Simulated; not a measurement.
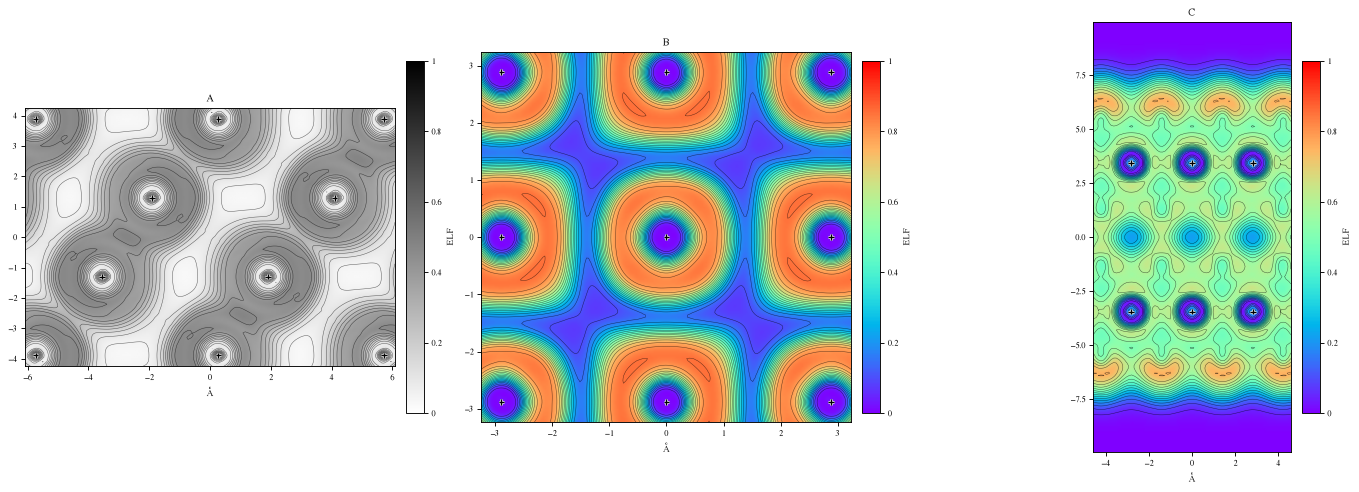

The electron localisation function of 3 systems, each on a plane through atoms (crosses mark nuclei in the plane).

The calculation used DFT LDA, scalar-relativistic, plane waves, PAW.

System 1: Bi, the (110) plane of the conventional cell. Space group R-3m.

```cif
data_structure
_symmetry_space_group_name_H-M 'P 1'
_symmetry_Int_Tables_number 1
_cell_length_a 4.4938
_cell_length_b 4.4938
_cell_length_c 11.4650
_cell_angle_alpha 90.000
_cell_angle_beta 90.000
_cell_angle_gamma 120.000
_cell_volume 200.50
loop_
_atom_site_label
_atom_site_type_symbol
_atom_site_fract_x
_atom_site_fract_y
_atom_site_fract_z
_atom_site_occupancy
Bi1 Bi 0.00000 0.00000 0.23803 1
Bi2 Bi 0.66667 0.33333 0.57136 1
Bi3 Bi 0.33333 0.66667 0.90469 1
Bi4 Bi 0.66667 0.33333 0.09531 1
Bi5 Bi 0.33333 0.66667 0.42864 1
Bi6 Bi 0.00000 0.00000 0.76197 1
```

System 2: LaS, the (100) plane of the conventional cell. Space group Fm-3m; computed without spin polarisation.

System 3: Al (slab), the (010) plane of the calculation cell, a cut from vacuum to vacuum. 

Question: Match each panel to its system.

Answer: Panel A is system 1, Bi: the plane holds Bi. Bi–Bi (3.07 Å): the ELF is about 0.50 at the midpoint. Panel B is system 2, LaS: the plane holds La and S. La–S (2.88 Å): the ELF peaks at about 0.85 in the valence shell of S, 0.8 Å from its nucleus, and drops to about 0.15 between the two atoms: no localised pair shows between them. Panel C is system 3, Al: the plane holds Al. Al–Al (2.82 Å): the ELF peaks at about 0.65 between the atoms.

Wall time of the runs: LDA single point (6 atoms), 7.2 s on one thread; LDA cell relaxation (2 runs, 2 atoms), 17 to 37 s each on 1 to 2 threads. They ran on Arm Neoverse V1. Launch command of the longest: `dft run input.yaml --threads 2 --pin off --max-ram 5120MiB --backend cpu --events-out ev --progress --plain --runs-dir out`. This isn't a like-for-like benchmark. The hosts were shared, and the program was a development build.
